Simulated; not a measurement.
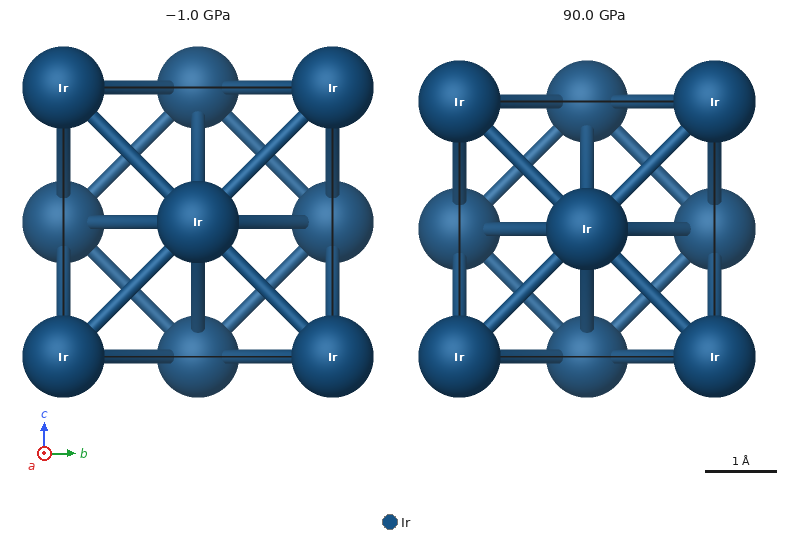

A crystal of Ir (set up in Fm-3m), relaxed (cell and atoms) at several target pressures. The picture shows the first and the last member. The picture is a ball-and-stick view of the conventional cell (4 times the calculation's cell), seen along the a axis. Lengths and directions refer to the drawn axes.

Computed with an electronic-structure code: DFT PBEsol, scalar-relativistic, plane waves, PAW. Settings: plane-wave cutoff 420 eV; k-point mesh 18 × 18 × 18 at −1.0 to 50.0, 20 × 20 × 20 at 90.0 GPa; occupations gaussian; smearing width 0.1 eV; no spin polarisation; cell and atoms relaxed; force threshold 0.008 eV/Å.

```json
{"pressure (GPa)": "−1.0", "volume (Å³/atom)": "14.088", "a (Å)": "3.834"}
{"pressure (GPa)": "0.0", "volume (Å³/atom)": "14.047", "a (Å)": "3.830"}
{"pressure (GPa)": "1.0", "volume (Å³/atom)": "14.015", "a (Å)": "3.827"}
{"pressure (GPa)": "4.0", "volume (Å³/atom)": "13.906", "a (Å)": "3.817"}
{"pressure (GPa)": "12.0", "volume (Å³/atom)": "?", "a (Å)": "?"}
{"pressure (GPa)": "25.0", "volume (Å³/atom)": "13.282", "a (Å)": "3.759"}
{"pressure (GPa)": "50.0", "volume (Å³/atom)": "12.705", "a (Å)": "3.704"}
{"pressure (GPa)": "90.0", "volume (Å³/atom)": "12.003", "a (Å)": "3.635"}
```

### Fill in the missing row.

Murnaghan's form V = V₀(1 + B′P/B₀)^(−1/B′), with V₀ = 14.047 Å³ from the row at zero pressure, fits the other rows with B₀ = 393 GPa and B′ = 4.53 (largest miss 0.005 Å³). At 12.0 GPa it gives 14.047 × (1 + 4.53 × 12.0/393)^(−1/4.53) = 13.651 Å³ per atom. The calculation gives 13.649 Å³/atom (a = 3.794 Å). The estimate is 0.002 Å³/atom too high. From the first member to the last: Ir–Ir 2.711 → 2.570 Å.

The whole series:

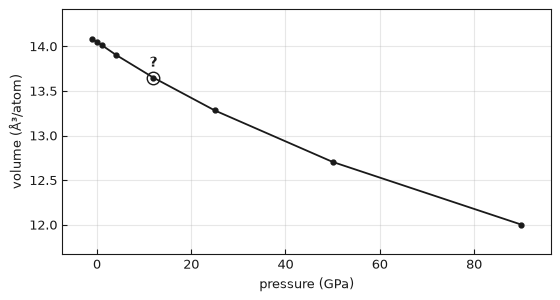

Whether another phase lies lower wasn't checked.

Timing: 8 of the runs behind this took 5.1 to 13 s of wall time each (median 9.1 s), on one thread of Arm Neoverse V1. Among them: PBEsol cell relaxation, 13 s. Launch command: `dft run input.yaml --threads 1 --pin off --max-ram 2560MiB --backend cpu --events-out ev --progress --plain --runs-dir out`. The hosts were shared with other jobs. The program was a development build.
